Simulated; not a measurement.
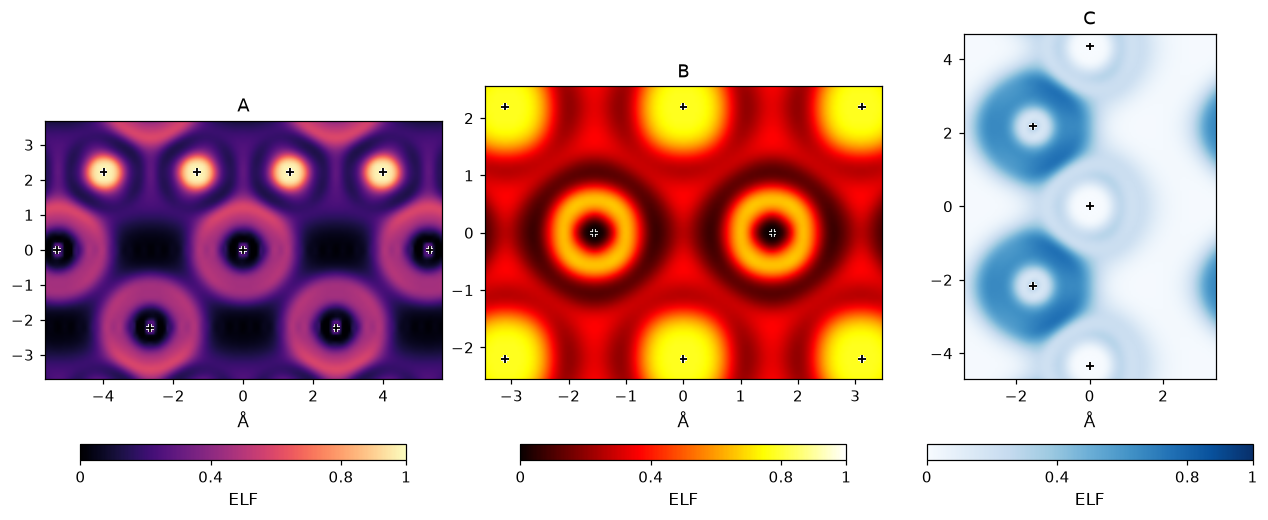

The electron localisation function of 3 systems, each on a plane through atoms (crosses mark nuclei in the plane).

The calculation used Kohn-Sham DFT of a periodic cell, PBE, built-in PAW.

System 1: CoTe, the (110) plane of the conventional cell. Space group P6₃/mmc; computed pressure about 3 GPa in this cell; the program warned that a starting moment wasn't kept; spin-polarised, but the moments vanished.

System 2: InAs, the (110) plane of the conventional cell. Space group F-43m.

```xyz
8
Lattice="6.1544 0.0000 0.0000 0.0000 0.0000 -6.1544 0.0000 6.1544 0.0000" Properties=species:S:1:pos:R:3 pbc="T T T"
In    3.0772    0.0000   -3.0772
In    0.0000    3.0772   -3.0772
In    0.0000    0.0000    0.0000
In    3.0772    3.0772    0.0000
As    4.6158    1.5386   -4.6158
As    1.5386    4.6158   -4.6158
As    1.5386    1.5386   -1.5386
As    4.6158    4.6158   -1.5386
```

System 3: TiRh, the (110) plane of the conventional cell. Space group Pm-3m; a cell that goes back to a database of computed crystals (as listed there, or changed since), not necessarily the ambient phase.

```
Rh Ti
1.0
     3.11520    0.00000    0.00000
     0.00000    3.11520    0.00000
     0.00000    0.00000    3.11520
Rh Ti
1 1
Direct
  0.00000 0.00000 0.00000
  0.50000 0.50000 0.50000
```

Which map belongs to which system?

Answer. Panel A is system 1, CoTe: the plane holds Te and Co. Co–Te (2.60 Å): the ELF is about 0.50 at the midpoint. Panel B is system 3, TiRh: the plane holds Rh and Ti. Ti–Rh (2.70 Å): the ELF is about 0.25 at the midpoint; no localised pair shows between them. Panel C is system 2, InAs: the plane holds In and As. In–As (2.66 Å): the ELF peaks at about 0.75 between the atoms (a covalent bond).

Timing: 3 timed runs behind this (PBE single point; inputs of 2 to 4 atoms) needed 1.3 to 8.2 s of wall time each, on 1 to 2 threads of Arm Neoverse V2 or Intel Xeon at 2.3 GHz. Launch command of the longest: `dft run input.yaml --threads 2 --pin off --max-ram 5120MiB --backend cpu --events-out ev --progress --plain --runs-dir out`. The hosts were shared, so the times are rough. The program was a development build.
